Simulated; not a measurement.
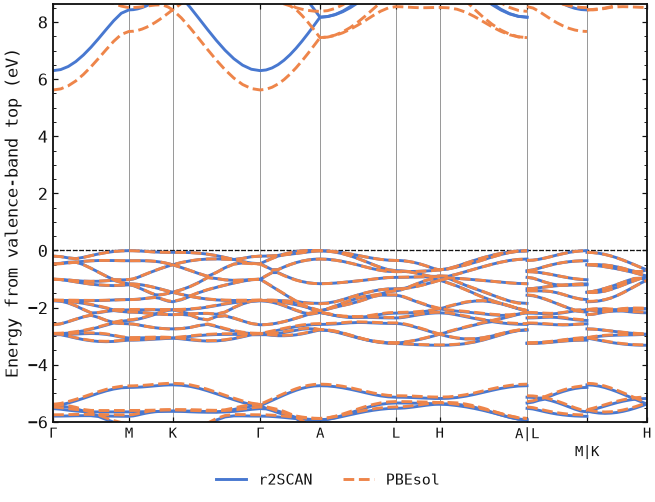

Band structures of SiO$_{2}$, space group P6_422 (No. 181), 9 atoms in the cell (a = 5.061 Å, c = 5.541 Å (hexagonal axes)), by two methods on the same cell. Each is counted from its own valence-band top.

Q: How do the methods compare?

A: r2SCAN gives a gap of 6.30 eV along the path and PBEsol gives a gap of 5.62 eV along the path. Over the top 3 filled bands the two differ by under 0.01 eV on average.

Settings. r2SCAN: built-in PAW, no spin polarisation, no spin-orbit coupling, 6×6×5 k mesh, 500 eV cutoff, Fermi-Dirac smearing of 0.05 eV. PBEsol: built-in PAW, no spin polarisation, no spin-orbit coupling, 6×6×5 k mesh, 420 eV cutoff, Fermi-Dirac smearing of 0.05 eV.

The PAW data sets were made with another functional. LDA, GGA and most meta-GGA functionals understate gaps. The usual form of SiO2 is α-quartz.

Cost: of two timed runs behind this (inputs of 9 atoms), the shorter needed 16 s of wall time and the longer 33 s, on 4 threads of Arm Neoverse V2 or Intel Xeon at 2.5 GHz (Skylake/Cascade Lake). The hosts were shared, so the times are rough. The program was a development build.
